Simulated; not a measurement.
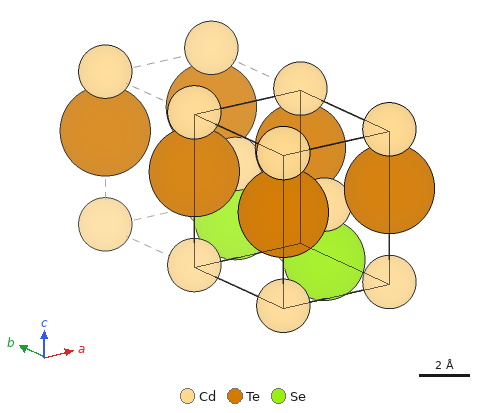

The crystal in a space-filling representation, seen from a general direction. 1×2×1 cells are drawn; the solid outline is the conventional unit cell.

The structure is one of Cd$_{2}$TeSe. The structure has P3m1 (No. 156) symmetry and a primitive hexagonal lattice. In the cell are 2 Cd, 1 Te, 1 Se, which makes 1 formula unit. The Te atoms are each bonded to four Cd in a tetrahedral arrangement at about 2.8 to 2.9 Å. The Se atoms are each bonded to four Cd in a tetrahedral arrangement at about 2.7 to 2.8 Å. Cd takes two kinds of site: 1c with three Te and one Se in a tetrahedral arrangement (about 2.8 Å to Te, 2.7 Å to Se); 1a with three Se and one Te in a tetrahedral arrangement (about 2.8 Å to Se, 2.9 Å to Te).

The structure was taken from a structure listed in the Materials Project. The cell was then strained or its atoms displaced on purpose. The program was used for an electronic-structure calculation on it.

Timing: the HSE06 single point behind this (4 atoms in its input) took 2.8 min (wall time) on 4 threads of Arm Neoverse N1, with a peak memory of 2.9 GiB. The host was shared with other jobs. The program was a development build.
